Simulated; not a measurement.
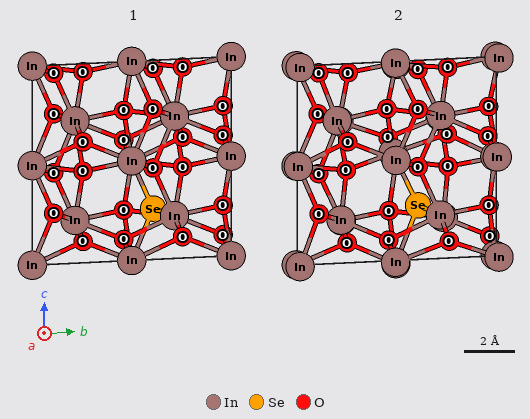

Two geometries of a defect cell of composition In16SeO23, drawn at one scale. One is the start of a relaxation, the other its converged end. The picture is a ball-and-stick view of the cell of the calculation (origin shifted), seen along the a axis.

Computed with DFT PBEsol, scalar-relativistic, plane waves, PAW. Settings: plane-wave cutoff 420 eV; k-point mesh 2 × 2 × 2; occupations gaussian; smearing width 0.02 eV; mesh shifted by (0.5, 0.5, 0.5); no spin polarisation; atoms relaxed in a fixed cell; force threshold 0.03 eV/Å; at most 40 steps.

Which geometry has the lower energy?

Answer. Structure 2 is the relaxed one. Over 4 accepted moves (5 points after the start) the energy falls by 3.534 eV per cell of the calculation. Largest force component: 7.8 eV/Å at the start, 0.026 eV/Å at the end. 1 step only repeated the SCF at the same geometry. The largest moves, 0.36 Å, are those of In atoms. Largest moves by element: In 0.36 Å, O 0.21 Å, Se 0.18 Å. The cell stays as it was. Near-neighbour distances that change, for instance: In–Se 2.131 → 2.404 Å, In–Se 2.258 → 2.518 Å, In–O 2.258 → 2.074 Å, In–O 2.258 → 2.339 Å. Bond angles that change, for instance: In–O–In 131.4° → 118.7°, O–In–O 90.2° → 102.7°, Se–In–O 104.8° → 93.7°.

Limits of the set-up: the periodic images lie only 8.0 Å apart, so the values are limited by the cell's size.

Timing: the PBEsol relaxation behind this (40 atoms in its input) took 49 s of wall time on 8 threads of AMD EPYC 7B13 (Zen 3), with a peak memory of 2 GiB. The command was `dft run input.yaml --threads 8 --pin off --max-ram 16384MiB --backend cpu --events-out ev --progress --plain --runs-dir out`. The host was shared with other jobs. The program was a development build.
